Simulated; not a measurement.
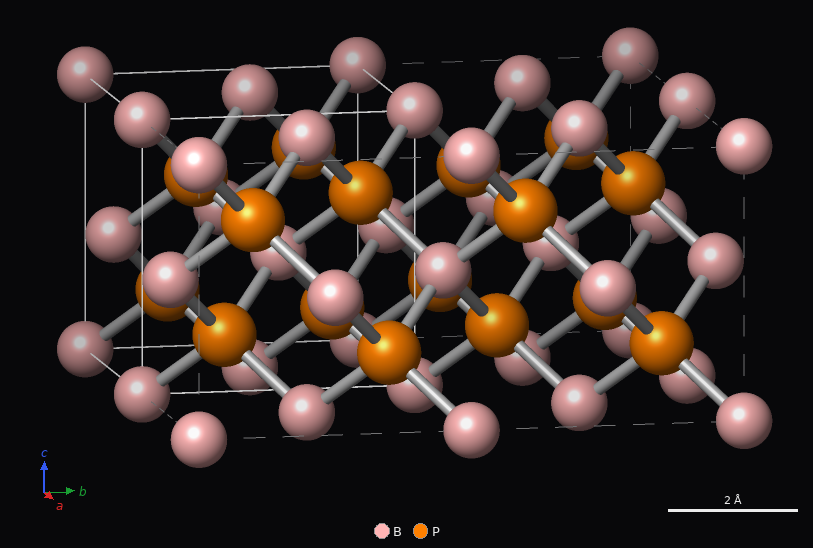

This ball-and-stick model is shown slightly off an axis. The conventional unit cell (solid box) is repeated to 2×2×1 cells.

- It has the composition BP.
- The structure has F-43m (No. 216) symmetry and a face-centred cubic lattice.
- This arrangement goes by the name zinc blende (sphalerite type).
- With Z = 4, the cell contains 4 B, 4 P.
- Each B has four P in a tetrahedral arrangement at about 1.9 Å. About every P there are four B in a tetrahedral arrangement at about 1.9 Å.
- The bonds build a three-dimensional framework.

The structure was taken from a structure as deposited in the Crystallography Open Database. The cell was then strained or its atoms displaced on purpose. The program was used for an electronic-structure calculation on it.

Cost: the PBEsol phonon run behind this took 94 s (wall time) on one thread of Intel Xeon at 2.5 GHz (Skylake/Cascade Lake), with a peak memory of 0.55 GiB. The host was shared, so the time is rough. The program was a development build.
